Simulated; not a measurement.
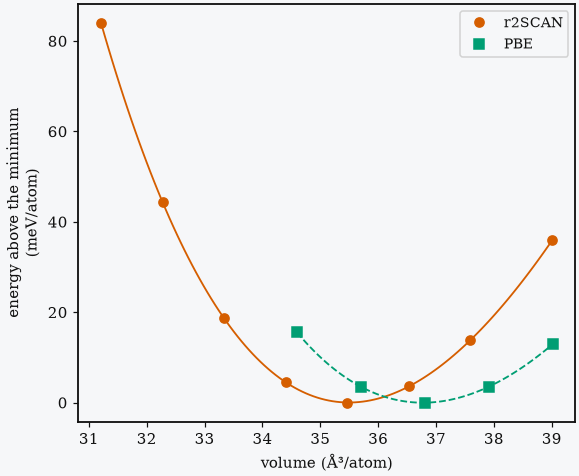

Method: third-order Birch-Murnaghan fit to density functional energies at scaled volumes of the given relaxed cell, shape and atoms relaxed at each volume (as far as symmetry leaves them free); energies count from the fitted minimum; plane waves with PAW datasets, Γ-centred k mesh. All runs: no spin polarisation.

- k mesh: 12×12×12
- occupations: Gaussian
- smearing width: 0.1 eV

Figure. Energy above the minimum against volume, with one curve for each functional, for HgTe (space group F-43m).

Settings that differ: r2SCAN: wave cutoff 500 eV; PBE: wave cutoff 420 eV.

The fitted equilibrium volumes, smallest first, are r2SCAN 35.49, PBE 36.77 Å³/atom. The fitted bulk moduli, smallest first, are PBE 34.2, r2SCAN 40.1 GPa.

Note: the gap is small or closes, and spin-orbit coupling could change it.

Timing: 13 of the runs behind this (inputs of 2 atoms) needed 8.5 s to 2.6 min of wall time each (median 15 s), on 1 to 2 threads of various AMD EPYC, Arm Neoverse and Intel Xeon processors. The hosts were shared with other jobs. The program was a development build.
